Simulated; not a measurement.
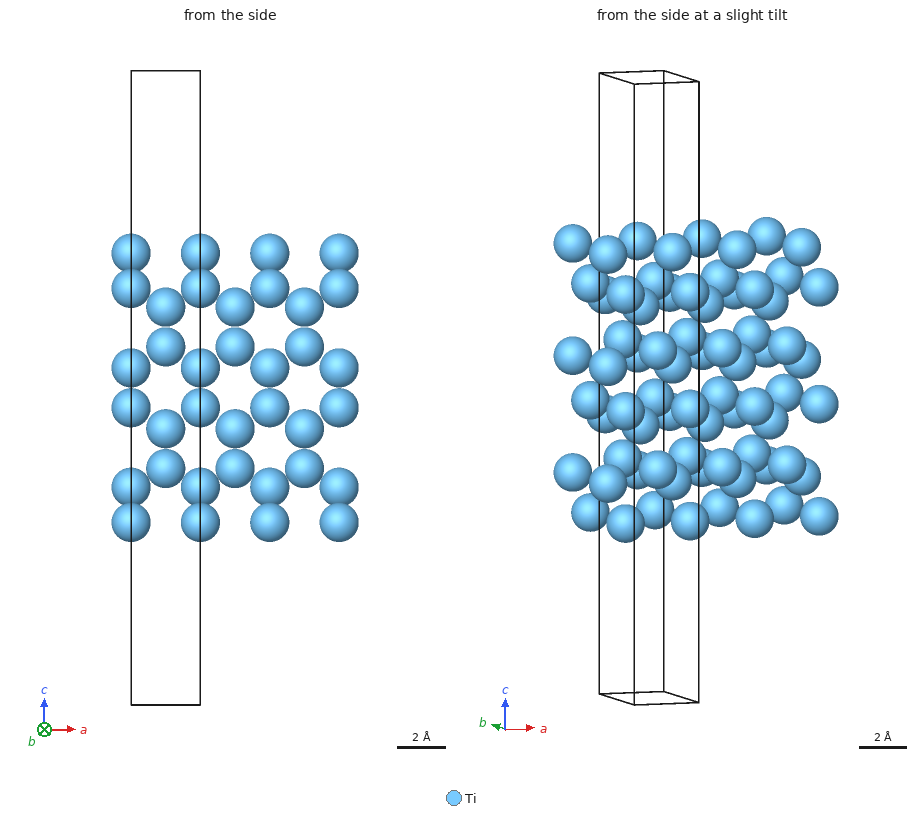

A spheres-only picture of a periodic slab, seen from the side and from the side at a slight tilt. The surface normal points up in side views; the box is the simulation cell. 3×2 cells are drawn in the plane, with atoms at the edges repeated.

The cell holds 10 Ti. The slab was cut from bulk Ti (P6_3/mmc).

**Give the thickness from the bottom atom to the top atom.**

About 11 Å from the lowest to the highest atom, with about 15 Å of vacuum to the next image.

**How are the atomic planes stacked?**

Ten planes: Ti / Ti / Ti / Ti / Ti / Ti / Ti / Ti / Ti / Ti.

**Which lattice plane is parallel to the surface?**

(1 0 0).

Results below were computed with DFT PBE, scalar-relativistic, plane waves, PAW; the settings were 420 eV cutoff, a 12×8×1 grid in reciprocal space, Gaussian smearing of 0.1 eV, no spin polarisation.

**How much energy takes an electron from the Fermi level to the vacuum on each side?**

3.36 eV on both faces.

The model was built from a structure based on an entry of the Crystallography Open Database, from which, or from its relaxed cell, a slab was cut. The atoms were relaxed in a fixed cell with DFT PBE, scalar-relativistic, plane waves, PAW.

The PBE relaxation behind this (10 atoms in its input) took 12 min on one thread of Intel Xeon at 2.7 GHz, with a peak memory of 0.94 GiB. The command was `dft run input.yaml --threads 1 --pin off --max-ram 2560MiB --backend cpu --events-out ev --progress --plain --runs-dir out`. The host was shared with other jobs. The program was a development build.
